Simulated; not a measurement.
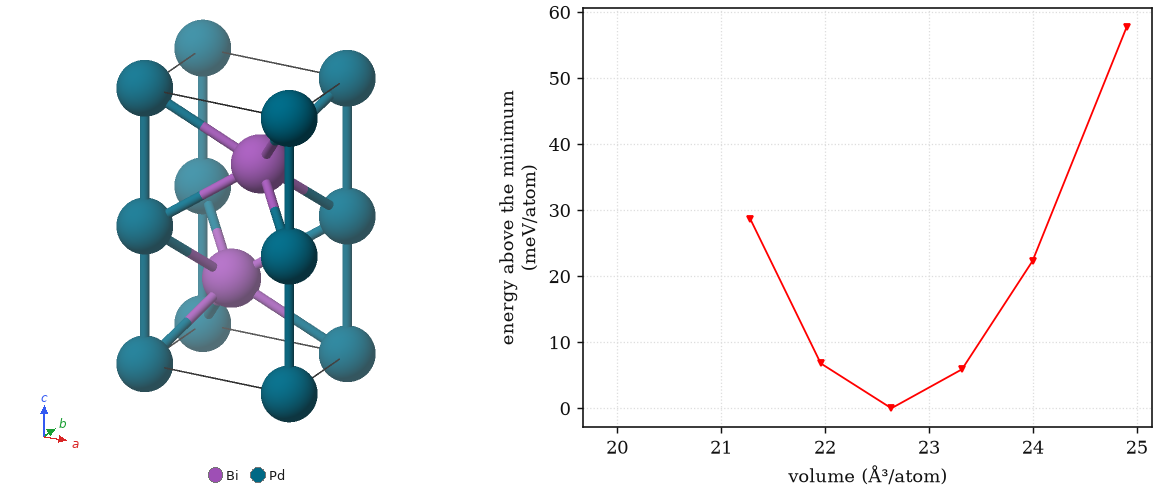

Plotted: energy above the minimum against volume for BiPd, space group P6_3/mmc (No. 194). The conventional cell is drawn beside the plot.

Structure:
```cif
data_structure
_symmetry_space_group_name_H-M 'P 1'
_symmetry_Int_Tables_number 1
_cell_length_a 4.2640
_cell_length_b 4.2640
_cell_length_c 5.7511
_cell_angle_alpha 90.000
_cell_angle_beta 90.000
_cell_angle_gamma 120.000
_cell_volume 90.55
loop_
_atom_site_label
_atom_site_type_symbol
_atom_site_fract_x
_atom_site_fract_y
_atom_site_fract_z
_atom_site_occupancy
Bi1 Bi 0.33333 0.66667 0.25000 1
Bi2 Bi 0.66667 0.33333 0.75000 1
Pd1 Pd 0.00000 0.00000 0.00000 1
Pd2 Pd 0.00000 0.00000 0.50000 1
```

Calculation: third-order Birch-Murnaghan fit to density functional energies at scaled volumes of the given relaxed cell, shape and atoms relaxed at each volume; energies count from the fitted minimum; plane waves with PAW datasets, Γ-centred k mesh. Level: r2SCAN, no spin polarisation.

- wave cutoff: 500 eV
- k mesh: 12×12×8
- occupations: Gaussian
- smearing width: 0.1 eV

The points at volume 19.922 Å³/atom and 20.601 Å³/atom are left out of the plot. What values does the calculation give there?

```tsv
volume (Å³/atom)	energy above the minimum (meV/atom)
19.922	130.7
20.601	68.8
```

Wall time of the runs with 4 atoms in the input, where recorded: r2SCAN fixed-volume relaxation (7 runs), 98 s to 2 min each; r2SCAN cell relaxation, 4.4 min. They ran on one thread of Arm Neoverse V1. Each time covers all that its run computed. The hosts were shared with other jobs. The program was a development build.
